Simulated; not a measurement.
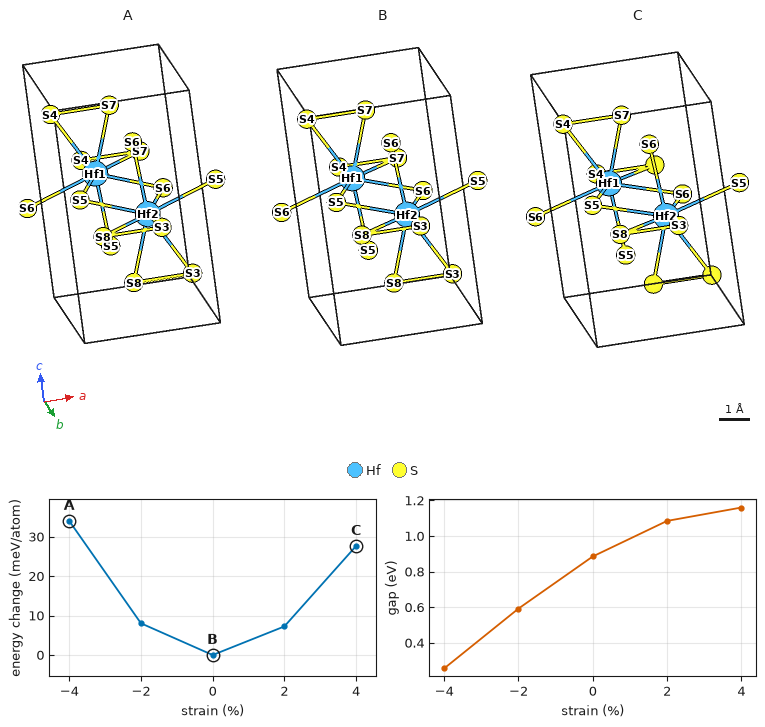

Members of a series of calculations on crystalline HfS$_{3}$ (set up in P2_1/m), marked on the first curve. A ball-and-stick model of the cell of the calculation, seen from a free direction.

Level of theory: DFT PBEsol, scalar-relativistic, plane waves, PAW. (plane-wave cutoff 420 eV; k-point mesh 6 × 8 × 4; occupations gaussian; smearing width 0.02 eV; no spin polarisation)

Question: Describe the series.

Answer: Biaxial strain in the a–b plane, c and atoms relaxed. A (strain −4.0 %): energy change 34.0 meV/atom, volume 19.01 Å³ per atom, gap 0.26 eV. B (strain 0.0 %): energy change 0.0 meV/atom, volume 20.25 Å³ per atom, gap 0.89 eV. C (strain 4.0 %): energy change 27.6 meV/atom, volume 21.42 Å³ per atom, gap 1.16 eV. The rest compares A with C. Cell: a 4.837 → 5.241 Å (+8.3 %), b 3.425 → 3.711 Å (+8.3 %), c 9.244 → 8.890 Å (−3.8 %), β 96.9° → 97.6°. Volume +12.7 %. Some distances before and after: Hf–S 2.597 → 2.754 Å, Hf–S 2.557 → 2.592 to 2.605 Å, S–S 2.097 → 2.086 Å.

Limits of the set-up: layers or molecules are held without a dispersion correction, so any spacing between them is unreliable.

Wall time of the runs with 8 atoms in the input, where recorded: PBEsol single point, 5 s; PBEsol cell relaxation (4 runs), 29 to 38 s each. They ran on 2 threads of AMD EPYC 9R45 (Zen 5). The times give a sense of scale, and aren't a controlled comparison. The hosts were shared, and the program was a development build.
